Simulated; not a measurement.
A periodic structure is given below.

```
W C
1.0
     2.99343    0.00000    0.00000
    -1.49671    2.59239    0.00000
     0.00000    0.00000    2.90018
W C
1 1
Direct
  0.00000 0.00000 0.00000
  0.66667 0.33333 0.50000
```

Question: Before looking at a picture, describe the arrangement of atoms.

Answer: Chemical formula WC. Space group: P-6m2 (No. 187). Lattice: primitive hexagonal. The prototype is tungsten carbide (WC) type. Cell content 1 W, 1 C; Z = 1. Taking every contact within bonding distance, one finds W 14 and C 6.

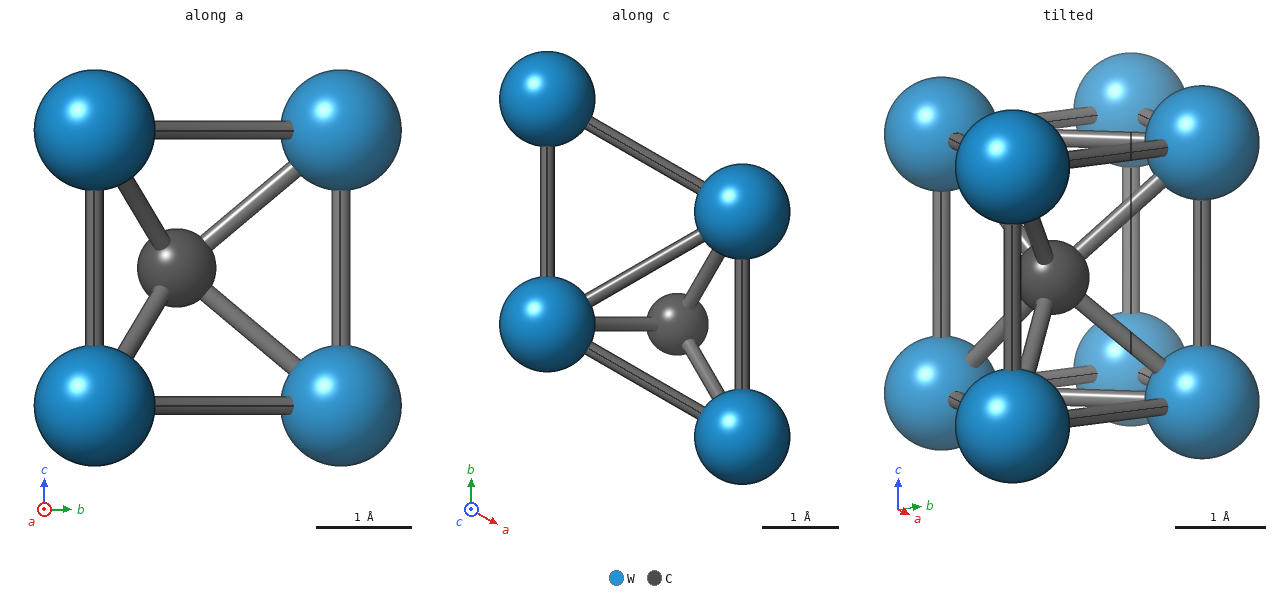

View along the a axis, along the c axis and slightly off an axis, drawn as a ball-and-stick model. One conventional unit cell is framed, with atoms on its boundary repeated.

Provenance: a structure based on an entry of the Crystallography Open Database. It was relaxed at fixed volume with the program, DFT PBE, spin-orbit coupling, plane waves, PAW.

At this level of theory the run's own cell isn't at rest (stretched, at -22 GPa), so its distances can differ from those at equilibrium, the more so the softer the solid.

Run time: the PBE fixed-volume relaxation with spin-orbit coupling behind this (2 atoms in its input) took 27 s of wall time on 4 threads of Arm Neoverse V1, with a peak memory of 0.56 GiB. The host was shared, so the time is rough. The program was a development build.
